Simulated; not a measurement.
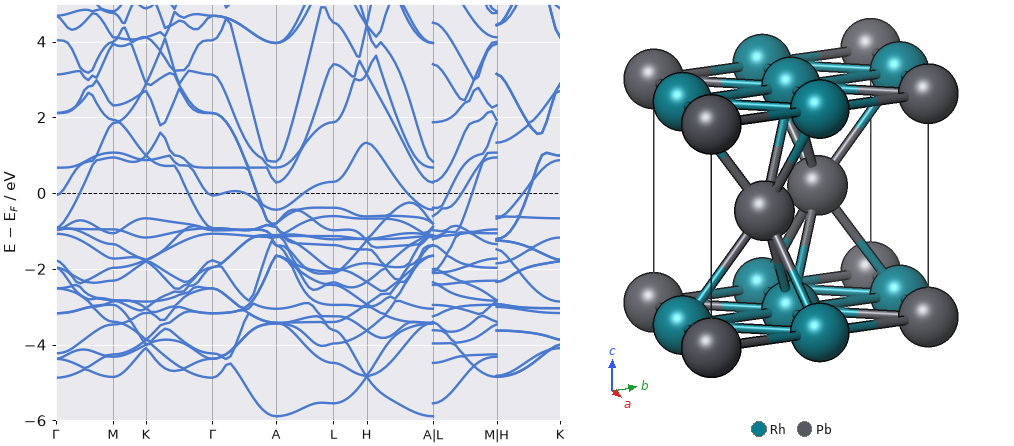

Band structure of RhPb, space group P6/mmm, 6 atoms in the cell, beside the structure. DFT r2SCAN, scalar-relativistic, plane waves, PAW, no spin polarisation, 6×6×8 k mesh. Energies are counted from the Fermi level.

A metal: 4 bands cross the Fermi level along this path. Bands cross the Fermi level on Γ–M, K–Γ, Γ–A, A–L, H–A, L–M and H–K, and not on M–K and L–H. At K the nearest levels lie 0.67 eV below and 0.87 eV above the Fermi level.

Spin-orbit coupling is left out, which matters for Pb.

Time and hardware: a run of the r2SCAN single point behind this (6 atoms in its input) took 2.9 min (wall time) on one thread of Arm Neoverse V1, with a peak memory of 1.1 GiB. The host was shared, and the program was a development build.
